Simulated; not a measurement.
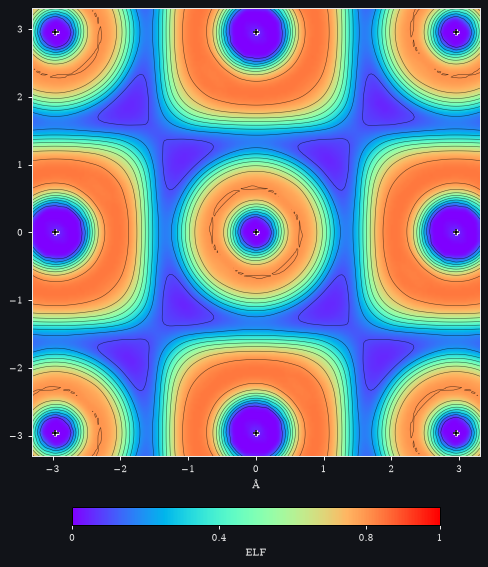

The electron localisation function on a plane through atoms (crosses mark nuclei in the plane).

The calculation used DFT, PBE, PAW with the program's default frozen-core files, scalar-relativistic.

Candidates:
A. GdGa, a = 4.25 Å, b = 11.08 Å, c = 4.14 Å, α = 90.00°, β = 90.00°, γ = 90.00°. Space group Cmcm; a structure from a database of computed crystals, not necessarily the ambient phase; computed without spin polarisation.
B. NaCrO$_{2}$, a = 2.99 Å, b = 2.99 Å, c = 15.76 Å, α = 90.00°, β = 90.00°, γ = 120.00°. Space group R-3m; a structure from a database of computed crystals, not necessarily the ambient phase; spin-polarised.
C. EuP, a = 5.92 Å, b = 5.92 Å, c = 5.92 Å, α = 90.00°, β = 90.00°, γ = 90.00°. Space group Fm-3m; a structure from a database of computed crystals, not necessarily the ambient phase; no Hubbard U on the f states and no spin–orbit coupling; spin-polarised.

Which system is this?

Answer. Candidate C: EuP on the (100) plane of the conventional cell, which holds Eu and P. Eu–P (2.96 Å): the ELF peaks at about 0.85 in the valence shell of P, 0.9 Å from its nucleus, and drops to about 0.15 between the two atoms.

Run times: 3 timed runs behind this (inputs of 2 to 4 atoms) needed 5.8 to 78 s of wall time each, on 1 to 2 threads of AMD EPYC 7B13 (Zen 3) or Arm Neoverse V2. Launch command of the longest: `dft run input.yaml --threads 2 --pin off --max-ram 6144MiB --backend cpu --events-out ev --progress --plain --runs-dir out`. The hosts were shared, and the program was a development build.
